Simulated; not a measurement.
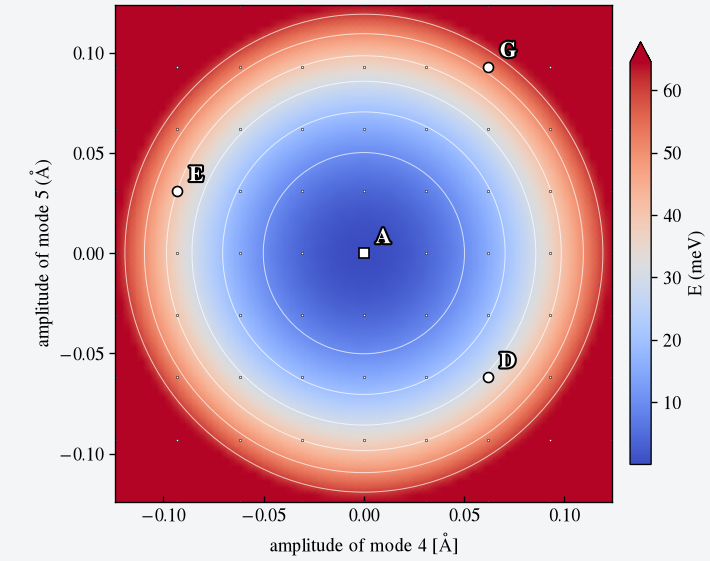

HfO2 (Fm-3m, No. 225; 3 atoms in the cell). 
- The energy is mapped over two normal modes frozen in (zone-centre modes of the 3-atom cell of this scan).
- First axis: amplitude of mode 4 (238 cm⁻¹), largest displacement. Second axis: amplitude of mode 5 (238 cm⁻¹), largest displacement.
- Nothing is relaxed (the cell and all other modes fixed).
- The grid has 9 × 9 points; 15 points were computed and 66 follow by symmetry.
- Points are written as (first, second).
- Energies are in meV per cell, from the lowest grid point.
- Method: DFT PBEsol, scalar-relativistic, plane waves, PAW. Settings: cutoff 520 eV, k-mesh 8×8×8, gaussian smearing 0.05 eV, no spin polarisation.

The picture shows a smooth colour map with a few white contour lines, dots at the grid points, one colour for all values above the top of the scale, lettered points. Between grid points the surface is interpolated.

Is G the lowest point of the computed grid?

No. G lies 53 meV above the lowest grid point, which is at (0.000 Å, 0.000 Å).

What kind of point is each of A, D, E, G: minimum, saddle, maximum or slope?

A: minimum; D: on a slope; E: on a slope; G: on a slope. (In these two coordinates alone; a stationary point may lie a little off the grid point.)

Rank the lettered points by energy, lowest first.

A (0 meV), D (32 meV), E (40 meV), G (53 meV).

PAW datasets: the set soft_1.

Timing: the run behind this (3 atoms in its input) took 5.5 min of wall time on one thread of Arm Neoverse N1. The command was `dft run input.yaml --threads 1 --pin off --max-ram 2048MiB --backend cpu --events-out ev --progress --plain --runs-dir out`. The host was shared, so the time is rough. The program was a development build.
